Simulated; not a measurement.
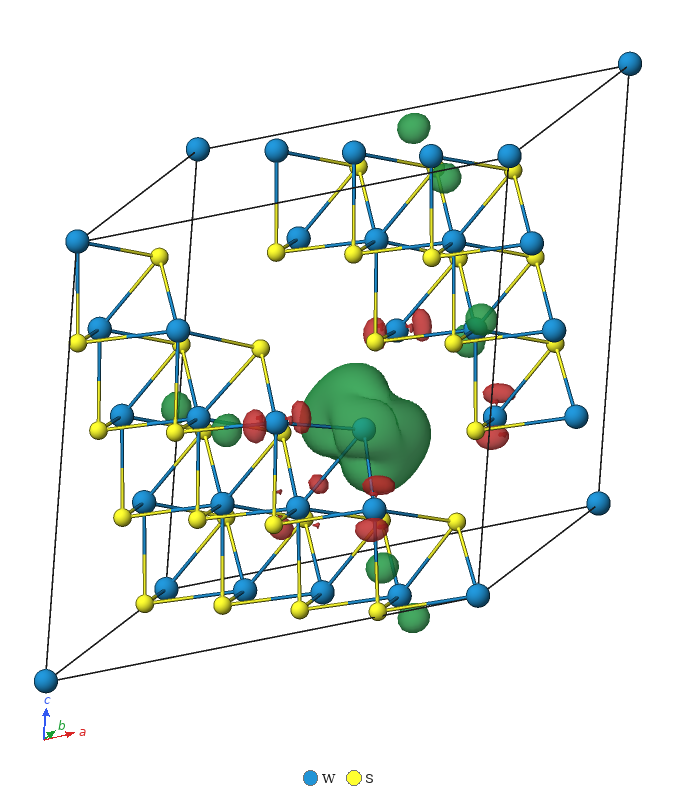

Figure. W17S31 (cell charge +1, with a compensating background) (cell with a defect). Isosurfaces of the magnetisation density (up minus down) at +0.015 (green) and −0.015 e/Å³ (red), seen slightly off an axis. Sticks mark near contacts.

Spin-polarised.

These are results of DFT PBE, scalar-relativistic, plane waves, PAW, not measurements.

Core electrons are frozen (PAW), and the valence fields are smoothed inside the atomic spheres.

```
CELL_PARAMETERS angstrom
-6.37549 3.68089 7.47444
0.00000 -7.36179 7.47444
6.37549 3.68089 7.47444
ATOMIC_POSITIONS crystal
W 0.25244 0.75244 0.00244
W 0.50188 0.50073 0.00220
W 0.75026 0.25026 0.99851
W 0.00073 0.75220 0.25188
W 0.00073 0.00188 0.00220
W 0.25220 0.50073 0.25188
W 0.49858 0.24386 0.24858
W 0.75026 0.74851 0.50026
W 0.74386 0.99858 0.24858
W 0.00119 0.50119 0.50088
W 0.24851 0.25026 0.50026
W 0.50188 0.75220 0.75073
W 0.49858 0.99858 0.49386
W 0.75088 0.50119 0.75119
W 0.00119 0.25088 0.75119
W 0.25220 0.00188 0.75073
W 0.66208 0.16208 0.41208
S 0.89718 0.90763 0.40579
S 0.15474 0.65474 0.40534
S 0.40763 0.15579 0.64718
S 0.40763 0.39718 0.40579
S 0.65579 0.90763 0.64718
S 0.90390 0.65427 0.65390
S 0.15474 0.15534 0.90474
S 0.15427 0.40390 0.65390
S 0.40608 0.90608 0.90413
S 0.65534 0.65474 0.90474
S 0.89718 0.15579 0.15763
S 0.90390 0.40390 0.90427
S 0.15413 0.90608 0.15608
S 0.40608 0.65413 0.15608
S 0.65579 0.39718 0.15763
S 0.50790 0.00790 0.25790
S 0.76499 0.75897 0.26433
S 0.01571 0.51571 0.26368
S 0.25897 0.01433 0.51499
S 0.25897 0.26499 0.26433
S 0.51433 0.75897 0.51499
S 0.76489 0.51169 0.51489
S 0.01571 0.01368 0.76571
S 0.01169 0.26489 0.51489
S 0.26525 0.76525 0.76580
S 0.51368 0.51571 0.76571
S 0.76499 0.01433 0.00897
S 0.76489 0.26489 0.76169
S 0.01580 0.76525 0.01525
S 0.26525 0.51580 0.01525
S 0.51433 0.26499 0.00897
```

Describe the spin distribution.

The largest spin moments sit on W: +0.6 μB in one cell of 48 atoms: a single local moment. The cell of the calculation (48 atoms) carries 1.0 μB of net spin moment.

Cost: a run of the PBE relaxation behind this (48 atoms in its input) took 2.3 min (wall time) on 4 threads of Intel Xeon Platinum 8559C (Emerald Rapids), with a peak memory of 4.7 GiB. The command was `dft run input.yaml --threads 4 --pin off --max-ram 6144MiB --backend cpu --events-out ev --progress --plain --runs-dir out`. The host was shared, so the time is rough. The program was a development build.
